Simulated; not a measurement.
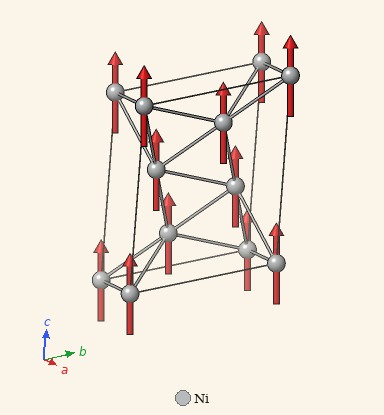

Drawn in the ball-and-stick manner and seen slightly off an axis. The cell (the run's own, in a reduced setting) is outlined; an atom on or near a face, edge or corner is repeated at each equivalent position. Arrows are the site magnetic moments above 0.25 μB; longer means larger, and red and blue are up and down (without spin-orbit coupling the axis itself is arbitrary).

This is the state reached for Ni. Results below were computed with an electronic-structure code, DFT PBE, scalar-relativistic, plane waves, PAW; the settings were cutoff 420 eV, k-points about 0.23 Å⁻¹ apart, Gaussian smearing of 0.1 eV, collinear spins.

**How are the moments ordered?**

Ferromagnetic (within this cell). Site moments: 5 Ni +0.7 μB. The net spin moment of the whole cell is 3.1 μB.

Provenance: a structure based on an entry of the Materials Project. The cell was then strained or its atoms displaced on purpose. An electronic-structure calculation with the program was run on it.

At this level of theory the run's own cell isn't at rest (compressed, at 6 GPa), so its distances can differ from those at equilibrium, the more so the softer the solid, and its magnetic state may change on relaxation.

The PBE single point behind this (5 atoms in its input) took 26 s on 8 threads of Intel Xeon Platinum 8488C (Sapphire Rapids), with a peak memory of 1.9 GiB. Command: `dft run input.yaml --threads 8 --pin off --max-ram 20480MiB --backend cpu --events-out ev --progress --plain --runs-dir out`. The host was shared, so the time is rough. The program was a development build.
